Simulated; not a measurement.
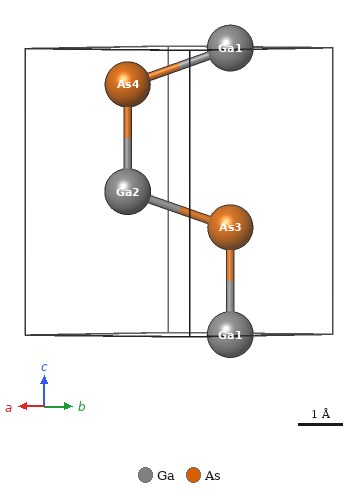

Fig. 1: The input geometry of the first run (ball-and-stick view of the cell of the calculation, seen at an oblique angle; atoms are numbered from 1 in the order of the input). Near neighbours in the crystal (not all of them lie inside the picture): Ga has 4 As at 2.46 to 2.51 Å; As has 4 Ga at 2.46 to 2.51 Å.

**Mending a single-point calculation on GaAs**

System: GaAs (P6₃mc, 4 atoms in the cell, total charge −4).
Method of the first run: DFT, PBEsol, plane waves, PAW, no spin polarisation.

The structure derives from a Materials Project entry. Some settings of this run were made unusual or wrong on purpose. Text and figures count atoms from 1; the logs count them from 0 in places.

### Input, the first run
```yaml
crystal:
  lattice:
    - [4.1087504122, 0.0, 0.0]
    - [-2.0543752061, 3.5582822348, 0.0]
    - [0.0, 0.0, 6.5763360171]
  atoms:
    - { symbol: Ga, position: [0.3333333333, 0.6666666667, 0.9999931747] }
    - { symbol: Ga, position: [0.6666666667, 0.3333333333, 0.4999931747] }
    - { symbol: As, position: [0.3333333333, 0.6666666667, 0.3740068253] }
    - { symbol: As, position: [0.6666666667, 0.3333333333, 0.8740068253] }
basis:
  ecutwfc: 420
kpoints:
  mp_grid: { grid: [12, 12, 6] }
hamiltonian:
  xc: pbesol
scf:
  occupations: { method: gaussian, width: 0.05 }
  max_iter: 80
output:
  forces: true
  eigenvalues: true
  stress: true
total_charge: -4
```

Command:
```bash
dft run input.yaml --threads 2 --pin off --max-ram 5120MiB --backend cpu --events-out ev --progress --plain --runs-dir out
```

Hardware: 2 threads of Intel Xeon @ 2.70GHz, 189 GiB of memory available, shared host.

### Output, shortened to warnings, some set-up lines, iterations and results (the first run)
```
Basis set: ecut = 420 eV, 1857 PW (Γ), exchange–correlation on 60×60×90 points (8 copies of the dense FFT grid, shifted against one another)
Symmetry: 12 space group operations
k-points: 76 of 864 (time reversal used)
Initial density: superposition of atomic densities (neutral atoms scaled as one to the charged cell's electrons: chi_scale 0, normalization atom), corrected by the library's trained network
[...]
SCF iter   1: F=—  HF=-17110.008147 eV  |F-HF|=—  |Δ(HF+E_count)|=         —  Δρ=3.83e-1  dr2=9.59e1  ethr=1.77e-3  ⟨swp⟩=6.0  Hψ=10587  notcnv=0  defer=1
SCF iter   2: F=—  HF=-17098.842457 eV  |F-HF|=—  |Δ(HF+E_count)|=    1.12e1  Δρ=2.38e-1  dr2=2.84e1  ethr=1.77e-3  ⟨swp⟩=4.4  Hψ=9659  notcnv=0  defer=111
SCF iter   3: F=—  HF=-17077.042152 eV  |F-HF|=—  |Δ(HF+E_count)|=    2.18e1  Δρ=3.80e-2  dr2=6.82e-1  ethr=1.77e-3  ⟨swp⟩=4.1  Hψ=8913  notcnv=0  defer=116
SCF iter   4: F=—  HF=-17077.171408 eV  |F-HF|=—  |Δ(HF+E_count)|=   1.29e-1  Δρ=2.03e-2  dr2=1.91e-1  ethr=1.14e-3  ⟨swp⟩=2.3  Hψ=5996  notcnv=0  defer=109
SCF iter   5: F=—  HF=-17077.245463 eV  |F-HF|=—  |Δ(HF+E_count)|=   7.41e-2  Δρ=3.33e-3  dr2=1.61e-2  ethr=3.18e-4  ⟨swp⟩=2.0  Hψ=5971  notcnv=0  defer=110
SCF iter   6: F=—  HF=-17077.218614 eV  |F-HF|=—  |Δ(HF+E_count)|=   2.68e-2  Δρ=3.75e-3  dr2=6.95e-3  ethr=2.69e-5  ⟨swp⟩=2.3  Hψ=5294  notcnv=0  defer=110
SCF iter   7: F=—  HF=-17077.216710 eV  |F-HF|=—  |Δ(HF+E_count)|=   1.90e-3  Δρ=3.75e-4  dr2=1.66e-4  ethr=1.16e-5  ⟨swp⟩=2.0  Hψ=4185  notcnv=0  defer=110
SCF iter   8: F=—  HF=-17077.216746 eV  |F-HF|=—  |Δ(HF+E_count)|=   3.61e-5  Δρ=1.88e-4  dr2=2.00e-5  ethr=2.76e-7  ⟨swp⟩=2.0  Hψ=3379  notcnv=0  defer=110
SCF iter   9: F=—  HF=-17077.216739 eV  |F-HF|=—  |Δ(HF+E_count)|=   6.94e-6  Δρ=5.89e-5  dr2=2.17e-6  ethr=3.34e-8  ⟨swp⟩=2.0  Hψ=4136  notcnv=0  defer=110
SCF iter  10: F=-17077.216738 eV  HF=-17077.216738 eV  |F-HF|=3.35e-8  |Δ(HF+E_count)|=   6.65e-7  Δρ=9.66e-6  dr2=5.53e-8  ethr=1.67e-10  ⟨swp⟩=9.4  Hψ=15227  notcnv=0
SCF 1 converged in 10 iterations: F = -17077.216738 eV  dr2 = 5.53e-8
SCF converged after 10 iterations
Free energy (F): -17077.216738 eV
Harris-Foulkes:  -17077.216738 eV  (|F-HF|=3.35e-8)
Internal energy: -17077.213912 eV  (E = F + TS)
E sigma→0 (E₀):  -17077.215325 eV
Entropy (-TS):   -0.002826 eV (-0.707 meV/atom)
Fermi energy:    9.800856 eV
--- Per-component energies (eV) ---
  E_band       = -631.792136
  E_kinetic    = 488.653637
  E_local      = -8020.533516  (includes V_loc(G=0)·N_el)
  E_nonlocal   = -490.905319
  E_hartree    = 4025.493298
  E_xc         = -338.036906
  E_vxc        = -330.342968  (∫ρ·V_xc dr)
  E_paw        = -7468.218572  (= ΣΔE_a)
  E_vpaw       = -329.638749  (= ΣTr[D̂ρ^β])
  E_aug_tail   = -0.000231  (compensation charges beyond the density's cutoff)
  E_ewald      = -5277.325115
  E_core_change = 3.658813  (= ΣΔE_core)
  E_smearing   = -0.002826  (= −TS)
  E_closure    = -0.000000  (closes the sum)
  E_deformation_potential = -53.183368  (in the stress; not in F)
  Σ components = -17077.216738   (vs F -17077.216738, Δ=0.00e0)
--- Forces (eV/Å), atoms counted from 1 ---
  atom   1  Ga     0.00000000     0.00000000    -0.00112347
  atom   2  Ga     0.00000000    -0.00000000    -0.00112347
  atom   3  As    -0.00000000     0.00000000     0.00111811
  atom   4  As    -0.00000000    -0.00000000     0.00111811
  max |Σ_I F_I| component: 1.07e-5 eV/Å
--- Stress (GPa, compression-positive) ---
        2.170470       0.000000       0.000000
       -0.000000       2.170470       0.000000
        0.000000       0.000000       0.144781
  P = ⅓ Tr σ = 1.4952 GPa (14.952 kbar)
```

What went wrong, and how is the input to be mended?

This input holds a deliberate fault: a charge that the system can't hold (`total_charge`). So large a charge makes the cell unphysical, and its energy depends on the uniform background. The run converged all the same; its numbers are those of the faulty input and shouldn't be used.

A run of the same system that converges differs from this input as follows (lines with − go, lines with + come):
```diff
-  max_iter: 80
-total_charge: -4
```

### Output, shortened to warnings, some set-up lines, iterations and results (the second run)
```
Basis set: ecut = 420 eV, 1857 PW (Γ), exchange–correlation on 60×60×90 points (8 copies of the dense FFT grid, shifted against one another)
Symmetry: 12 space group operations
k-points: 76 of 864 (time reversal used)
Initial density: superposition of atomic densities (neutral atoms: chi_scale 0, normalization atom), corrected by the library's trained network
[...]
SCF iter   1: F=—  HF=-17113.593407 eV  |F-HF|=—  |Δ(HF+E_count)|=         —  Δρ=2.93e-3  dr2=1.36e-2  ethr=1.77e-3  ⟨swp⟩=5.9  Hψ=9931  notcnv=0  defer=1
SCF iter   2: F=—  HF=-17113.587469 eV  |F-HF|=—  |Δ(HF+E_count)|=   5.94e-3  Δρ=1.51e-3  dr2=3.20e-3  ethr=2.43e-5  ⟨swp⟩=2.4  Hψ=5222  notcnv=0  defer=13
SCF iter   3: F=—  HF=-17113.587046 eV  |F-HF|=—  |Δ(HF+E_count)|=   4.23e-4  Δρ=5.11e-4  dr2=3.68e-4  ethr=5.72e-6  ⟨swp⟩=2.0  Hψ=3844  notcnv=0  defer=14
SCF iter   4: F=—  HF=-17113.587045 eV  |F-HF|=—  |Δ(HF+E_count)|=   6.56e-7  Δρ=2.42e-4  dr2=9.12e-5  ethr=6.57e-7  ⟨swp⟩=2.0  Hψ=3845  notcnv=0  defer=14
SCF iter   5: F=—  HF=-17113.587036 eV  |F-HF|=—  |Δ(HF+E_count)|=   8.88e-6  Δρ=1.07e-4  dr2=1.33e-5  ethr=1.63e-7  ⟨swp⟩=2.0  Hψ=3845  notcnv=0  defer=14
SCF iter   6: F=—  HF=-17113.587051 eV  |F-HF|=—  |Δ(HF+E_count)|=   1.47e-5  Δρ=1.97e-5  dr2=4.08e-7  ethr=2.37e-8  ⟨swp⟩=2.0  Hψ=3085  notcnv=0  defer=14
SCF iter   7: F=-17113.587052 eV  HF=-17113.587052 eV  |F-HF|=3.38e-8  |Δ(HF+E_count)|=   1.07e-6  Δρ=4.57e-6  dr2=2.74e-8  ethr=1.79e-10  ⟨swp⟩=8.4  Hψ=11315  notcnv=0
SCF 1 converged in 7 iterations: F = -17113.587052 eV  dr2 = 2.74e-8
SCF converged after 7 iterations
Free energy (F): -17113.587052 eV
Harris-Foulkes:  -17113.587052 eV  (|F-HF|=3.38e-8)
Internal energy: -17113.586966 eV  (E = F + TS)
E sigma→0 (E₀):  -17113.587009 eV
Entropy (-TS):   -0.000086 eV (-0.021 meV/atom)
Fermi energy:    7.335273 eV
--- Per-component energies (eV) ---
  E_band       = -671.770327
  E_kinetic    = 435.667974
  E_local      = -8036.577006  (includes V_loc(G=0)·N_el)
  E_nonlocal   = -484.457039
  E_hartree    = 4024.165447
  E_xc         = -292.715390
  E_vxc        = -272.534764  (∫ρ·V_xc dr)
  E_paw        = -7486.004416  (= ΣΔE_a)
  E_vpaw       = -362.193830  (= ΣTr[D̂ρ^β])
  E_aug_tail   = -0.000234  (compensation charges beyond the density's cutoff)
  E_ewald      = -5277.325115
  E_core_change = 3.658813  (= ΣΔE_core)
  E_smearing   = -0.000086  (= −TS)
  E_closure    = 0.000000  (closes the sum)
  Σ components = -17113.587052   (vs F -17113.587052, Δ=0.00e0)
--- Forces (eV/Å), atoms counted from 1 ---
  atom   1  Ga    -0.00000000    -0.00000000    -0.20941745
  atom   2  Ga     0.00000000     0.00000000    -0.20941745
  atom   3  As     0.00000000    -0.00000000     0.20942052
  atom   4  As     0.00000000     0.00000000     0.20942052
  max |Σ_I F_I| component: 6.14e-6 eV/Å
--- Stress (GPa, compression-positive) ---
       -4.812247       0.000000       0.000000
        0.000000      -4.812247       0.000000
        0.000000       0.000000      -0.800537
  P = ⅓ Tr σ = -3.4750 GPa (-34.750 kbar)
```

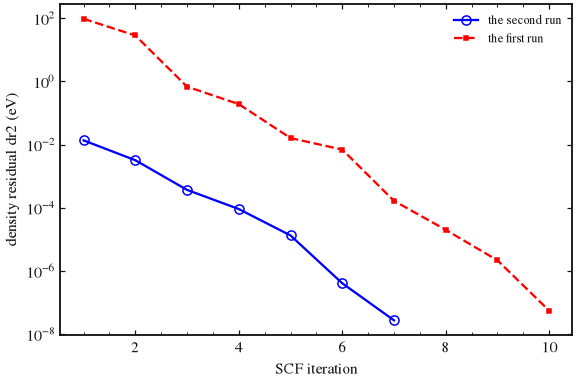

Fig. 2: Convergence of the two runs: density residual dr2 against the SCF iteration. The second run takes 7 iterations in all, and the first run takes 10.

### The two runs side by side

```csv
quantity,the first run,the second run
outcome,converged,converged
free energy per atom (eV),−4269.3042,−4278.3968
"energy per atom, smearing taken to zero (eV)",−4269.3038,−4278.3968
pressure (GPa),1.50,−3.48
largest force (eV/Å),0.001,0.209
SCF iterations,10,7
irreducible k-points,76,76
plane waves at Γ,1857,1857
wall time (shared host),14 s,10 s
```

The total energies belong to different systems, so their difference says nothing on which is more stable or more accurate. The pressure goes from 1.50 to −3.48 GPa. The largest force goes from 0.001 to 0.209 eV/Å. A charged cell is computed with a uniform neutralising background, so its energy and pressure depend on the cell and aren't those of a real crystal. The SCF takes 7 iterations against 10.
